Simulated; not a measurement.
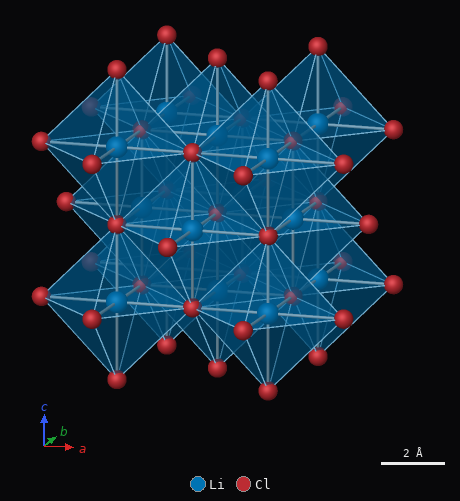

Reference structure: a symmetric starting cell of LiCl. The picture is a polyhedral view of the conventional cell (4 times the calculation's cell), seen slightly off an axis. Lengths and directions refer to the drawn axes.

All numbers below come from DFT PBE, scalar-relativistic, plane waves, PAW. Set-up: plane-wave cutoff 420 eV; k-point mesh 8 × 8 × 8; occupations gaussian; smearing width 0.02 eV; no spin polarisation.

Change: The cell is strained by −8.6 % along [1 −1 −1] and +9.4 % across it (volume +9.5 %), the atoms keeping their fractional coordinates. No relaxation follows. The starting cell wasn't computed here and needn't be at equilibrium, so the pressure needn't be due to the change alone.

Input
```yaml
crystal:
  lattice:
    - [0.3077712, 2.499102144, 2.499102144]
    - [2.806873344, 0.0, 2.806873344]
    - [2.806873344, 2.806873344, 0.0]
  atoms:
    - { symbol: Li, position: [0.0, 0.0, 0.0] }
    - { symbol: Cl, position: [0.5, 0.5, 0.5] }
basis:
  ecutwfc: 420
kpoints:
  mp_grid: { grid: [8, 8, 8] }
hamiltonian:
  xc: pbe
scf:
  occupations: { method: gaussian, width: 0.02 }
output:
  forces: true
  stress: true
  eigenvalues: true
  populations: true
```

Run as
```bash
dft run input.yaml --threads 1 --pin off --max-ram 1331MiB --backend cpu --events-out ev --progress --plain --runs-dir out
```

**Predict the response.**

The pressure is −1.9 GPa (not all of it need come from the change, since the unchanged cell can be under pressure at this level too). The principal stresses (compression positive) are 2.2 GPa along [1 −1 −1] and −4.0 GPa across it. All forces vanish by symmetry. Some distances before and after: Cl–Li 2.565 → 2.662 Å. The space group (tolerance 0.01 Å) goes from Fm-3m (No. 225) to R-3m (No. 166).

Drawn alike, the variant:

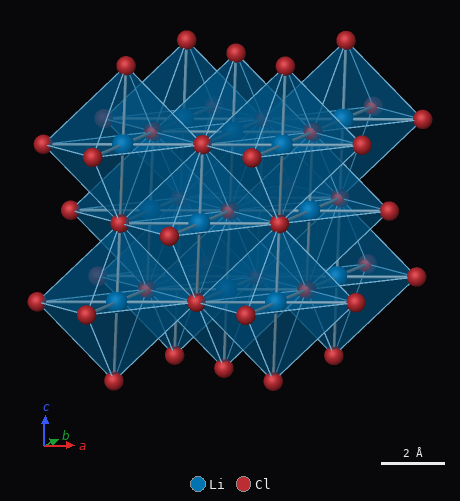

Run time: the PBE single point behind this (2 atoms in its input) took 3.6 s (wall time) on one thread (processor not recorded). The program was a development build.
